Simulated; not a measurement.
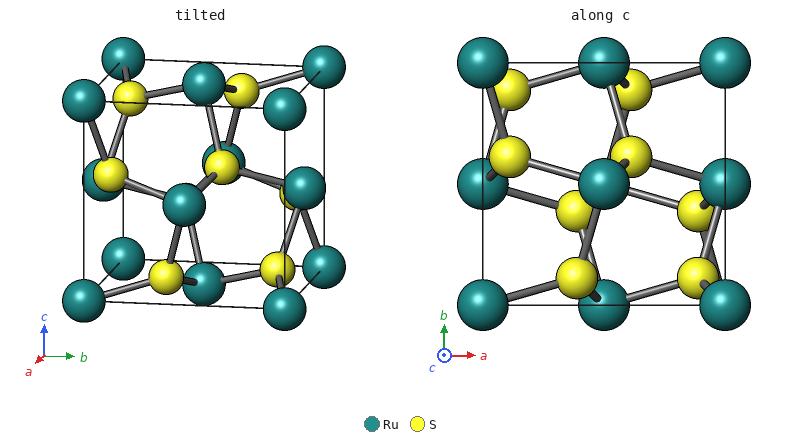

We look at a ball-and-stick model of the crystal slightly off an axis and along the c axis. The outline marks the conventional unit cell.

Sticks join Ru–S up to 2.96 Å, S–S up to 2.44 Å (cut-off distances).

Question: Count the atoms and give the formula.

Answer: RuS$_{2}$. The cell holds 4 Ru, 8 S, counting shared atoms by their share.

Question: Which of the Bravais lattices applies?

Answer: Primitive cubic.

Question: Give the space group.

Answer: Pa-3 (No. 205), with Ru on 4a and S on 8c.

Question: How many neighbours does S have, and of what kind?

Answer: Three Ru and one S in a distorted tetrahedral arrangement.

Question: What extended units do the bonds make?

Answer: The bonds build a three-dimensional framework.

The cell started as a structure as deposited in the Crystallography Open Database. Earlier steps of the study may have refined or changed the cell and positions. It went into a calculation with the program.

Time and hardware: the run behind this (12 atoms in its input) needed 68 s on one thread of Arm Neoverse N1, with a peak memory of 0.61 GiB. The host was shared, and the program was a development build.
